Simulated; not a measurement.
The calculation's input:

```
crystal:
  lattice:
    - [3.2766325969, 0.0, 0.0]
    - [-1.6383162985, 2.8376470678, 0.0]
    - [0.0, 0.0, 12.739703293]
  atoms:
    - { symbol: Mo, position: [0.6666666667, 0.3333333333, 0.2500249878] }
    - { symbol: Mo, position: [0.3333333333, 0.6666666667, 0.7499750122] }
    - { symbol: Se, position: [0.3333333333, 0.6666666667, 0.3814273711] }
    - { symbol: Se, position: [0.6666666667, 0.3333333333, 0.881375477] }
    - { symbol: Se, position: [0.3333333333, 0.6666666667, 0.118624523] }
    - { symbol: Se, position: [0.6666666667, 0.3333333333, 0.6185726289] }
basis:
  ecutwfc: 420
kpoints:
  mp_grid: { grid: [12, 12, 2] }
hamiltonian:
  xc: pbe
  dispersion: d3bj
scf:
  occupations: { method: gaussian, width: 0.02 }
output:
  forces: true
  stress: true
  eigenvalues: true
  write_density: true
  write_potential: true
  elf: true
  volumetric_format: npy
relax:
  adjacent_minimum: "off"
  f_tol: 0.005
  max_steps: 80
  cell: { stress_tol: 0.05 }
```

Run with:

```sh
dft run input.yaml --threads 4 --pin off --max-ram 10240MiB --backend cpu --events-out ev --progress --plain --runs-dir out
```

Below, planes, directions and counts refer to the conventional cell (a = 3.28 Å, b = 3.28 Å, c = 12.74 Å, α = 90.00°, β = 90.00°, γ = 120.00°).

Space group P6₃/mmc; a cell that goes back to a database of computed crystals (as listed there, or changed since), not necessarily the ambient phase; computed without spin polarisation.

These are results of DFT PBE+D3(BJ), scalar-relativistic, plane waves, PAW, not measurements.

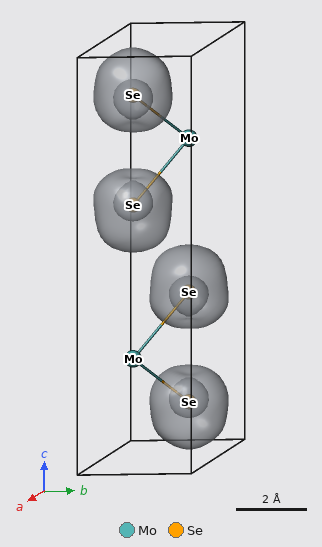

MoSe$_{2}$. Isosurface of the electron localisation function at 0.65 (grey), seen slightly off an axis. Core shells and regions of very low density are left out. Sticks mark near contacts.

Core electrons are frozen (PAW), and the valence fields are smoothed inside the atomic spheres.

Question: What do the ELF domains correspond to?

Answer: The surface consists of four regions wrapped around Se (the valence shell of each), counted in one cell of 6 atoms. Any copies at cell faces, edges or corners count once. Profiles from the grid: Mo–Se (2.53 Å): the ELF is about 0.50 at the midpoint.

Question: Does the calculation make it a metal, or give it a gap?

Answer: It is gapped, with a Kohn–Sham gap of 0.78 eV at the computed k-points (the band edges may lie off the mesh, which would make the gap smaller).
